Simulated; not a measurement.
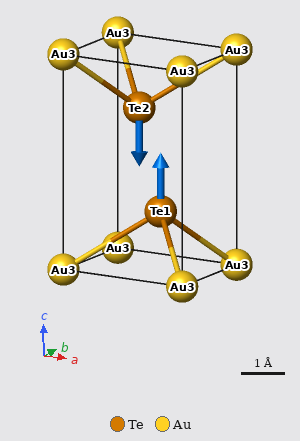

Normal modes of a crystal of Te$_{2}$Au, space group P-3m1 (No. 164), at the zone centre. The optical levels lie at 43 (×2), 123, 128 (×2), 139 cm⁻¹. One mode is drawn. Displacements are drawn as blue arrows; their common scale and sign are arbitrary. The picture is a ball-and-stick view of the conventional cell, seen slightly off an axis. Lengths and directions refer to the drawn axes.

Level of theory: DFT PBEsol, scalar-relativistic, plane waves, PAW. Settings: plane-wave cutoff 420 eV; k-point mesh 12 × 12 × 8; occupations fermi dirac; smearing width 0.15 eV; no spin polarisation.

The frequencies depend somewhat on the k-mesh and the smearing.

Which of these frequencies is the drawn mode's?

Answer. The level at 139 cm⁻¹. This is the A₁g mode, the highest optical level, Raman-active by symmetry. The Au atoms stay at rest; all motion is along c; atoms of one kind move against one another, with no net shift of their sublattice.

Run time: the PBEsol phonon run behind this took 12 min of wall time on one thread of Intel Xeon Platinum 8259CL (Skylake/Cascade Lake), with a peak memory of 2.4 GiB. The host was shared, and the program was a development build.
